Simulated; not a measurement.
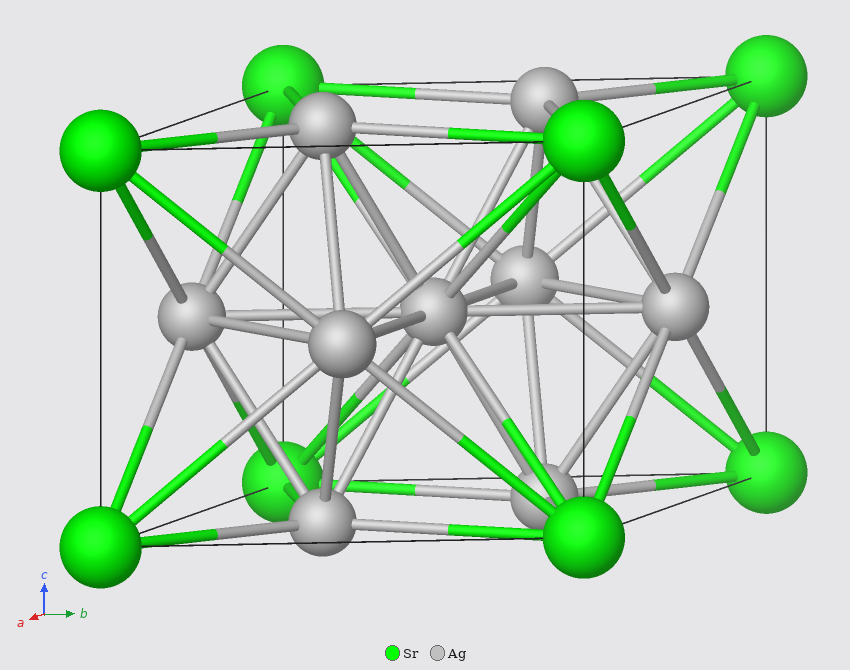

A ball-and-stick rendering, viewed slightly off an axis. The wireframe shows the conventional unit cell. Cell: a = 5.60 Å, b = 5.60 Å, c = 4.60 Å, α = 90.00°, β = 90.00°, γ = 120.00°.

The starting point was a structure as deposited in the Crystallography Open Database. Earlier steps of the study, as a rule a relaxation of our own, may have changed the cell and positions, so they can lie some per cent off the listed ones. It was the input of a calculation with the program.

Q: In words:

A: The material is SrAg5. It belongs to space group P6/mmm (No. 191) and has a primitive hexagonal lattice. It belongs to the family called CaCu₅ type. The cell has 6 atoms, namely 1 Sr, 5 Ag. Sr is linked to 18 Ag at about 3.2 to 3.6 Å. The bonds build a three-dimensional framework.

Method used: DFT PBEsol, scalar-relativistic, plane waves, PAW. It ran with a 420 eV plane-wave basis, Brillouin-zone sampling on a 6×6×8 mesh, Gaussian smearing of 0.1 eV, no spin polarisation.

Q: What is the band gap, if any?

A: No gap: in this calculation bands cross the Fermi level.

Q: Give the Bader charge of each element.

A: Sr +1.37 e; Ag -0.31 to -0.25 e.

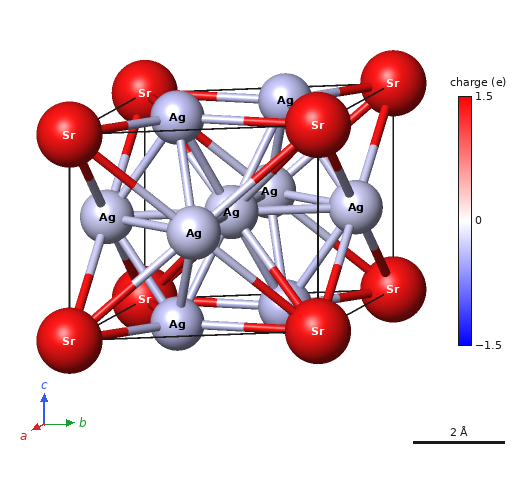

The atoms coloured by those charges. The run's cell of 6 atoms is drawn.

Q: Is this the optimised geometry for these settings?

A: Yes. All forces vanish to within 0.01 eV/Å. The pressure is 0.0 GPa, close to zero.

The PBEsol single point behind this (6 atoms in its input) took 1.7 min of wall time on one thread of Arm Neoverse V1, with a peak memory of 0.77 GiB. The command was `dft run input.yaml --threads 1 --pin off --max-ram 2560MiB --backend cpu --events-out ev --progress --plain --runs-dir out`. The host was shared, and the program was a development build.
